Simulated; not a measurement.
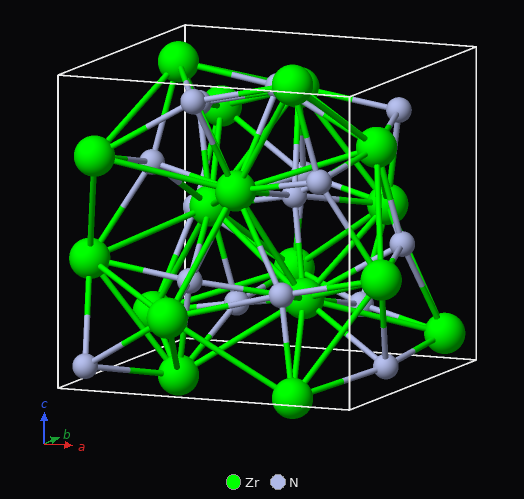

This ball-and-stick model is shown slightly off an axis. The conventional unit cell is drawn as a box.

Zr$_{3}$N$_{4}$, space group I-43d (No. 220), a = 6.776 Å, b = 6.776 Å, c = 6.776 Å, α = 90.00°, β = 90.00°, γ = 90.00°. The model was built from a structure listed in the Materials Project. Earlier steps of the study, as a rule a relaxation of our own, may have changed the cell and positions, so they can lie some per cent off the listed ones. It was run through an electronic-structure code as a DFT input.

This one geometry was computed with an electronic-structure code (DFT, plane waves, PAW) at five levels of theory: HSE06, PBE0, PBE, r2SCAN and PBE with spin-orbit coupling. It was relaxed beforehand with r2SCAN.

Which level gives the highest pressure at this volume, and what does that say about its equilibrium volume?

Answer. Highest: PBE (2.1 GPa) and PBE with spin-orbit coupling (2.0 GPa), which points to the largest equilibrium volume. Lowest, with the smallest volume: HSE06 (-4.0 GPa) and PBE0 (-3.8 GPa). Levels within 0.5 GPa of each other can't be told apart.

How does the band gap change with the level of theory?

Answer. PBE with spin-orbit coupling: a gap of 0.65 eV, direct; PBE: a gap of 0.68 eV, direct; r2SCAN: a gap of 1.01 eV, direct; HSE06: a gap of 1.56 eV, direct; PBE0: a gap of 2.26 eV, direct.

Collect the results in a table.

Answer.
| level | cutoff (eV) | k-mesh of the run's cell | gap (eV) | pressure (GPa) |
| --- | --- | --- | --- | --- |
| HSE06 | 420 | 4×4×4 | 1.56 | -4.0 |
| PBE0 | 420 | 4×4×4 | 2.26 | -3.8 |
| PBE | 420 | 6×6×6 | 0.68 | 2.1 |
| r2SCAN | 500 | 6×6×6 | 1.01 | 0.0 |
| PBE with spin-orbit coupling | 420 | 6×6×6 | 0.65 | 2.0 |

Gaps are taken on the k-mesh, the band path or extra points of each run.

Time and hardware: 5 timed runs behind this (inputs of 14 atoms) needed 7.5 to 91 s of wall time each (median 9.6 s), on one NVIDIA H100 GPU, with 2 threads of AMD EPYC 7R13 (Zen 3). Among them: r2SCAN single point, 7.5 s; PBE band structure, 9.2 s; HSE06 single point, 87 s; PBE0 single point, 91 s. Each time covers all that its run computed. The hosts were shared with other jobs. The program was a development build.
